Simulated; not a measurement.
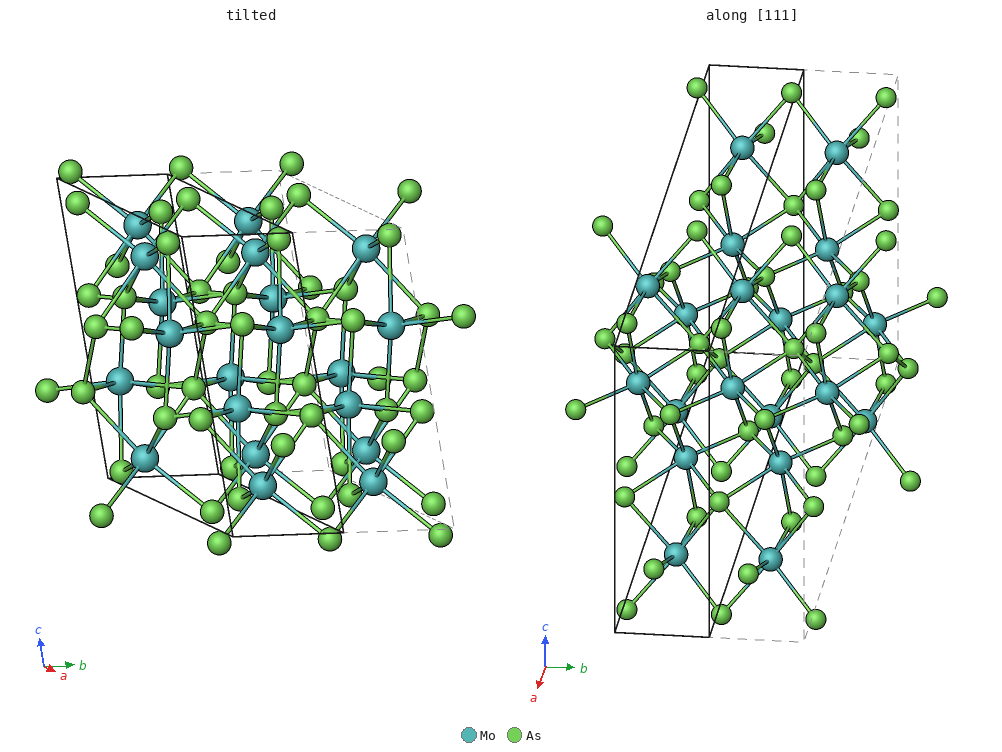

An orthographic ball-and-stick view of the structure, slightly off an axis and along [111]. Shown are 1×2×1 repeats of the conventional unit cell, one of them outlined in solid lines. Some atoms of the next cells are drawn as well.

Caption:

- The stoichiometry is Mo2As3.
- It is base-centred monoclinic, space group C2/m (No. 12).
- Atoms per cell: 20 (8 Mo, 12 As).
- Mo is linked to six As in a distorted octahedral arrangement. As takes three kinds of site: 4i with four Mo; 4i with four Mo; 4i with four Mo and one As. Some metal-metal contacts may not be counted.
- The bonds build a three-dimensional framework.

The structure was taken from a structure listed in the Materials Project. Earlier steps of the study may have refined or changed the cell and positions. A calculation with the program used it as input.

Cost: the PBE single point behind this (10 atoms in its input) took 4.2 s of wall time on 4 threads of Intel Xeon 6975P-C (Granite Rapids), with a peak memory of 0.87 GiB. The host was shared, and the program was a development build.
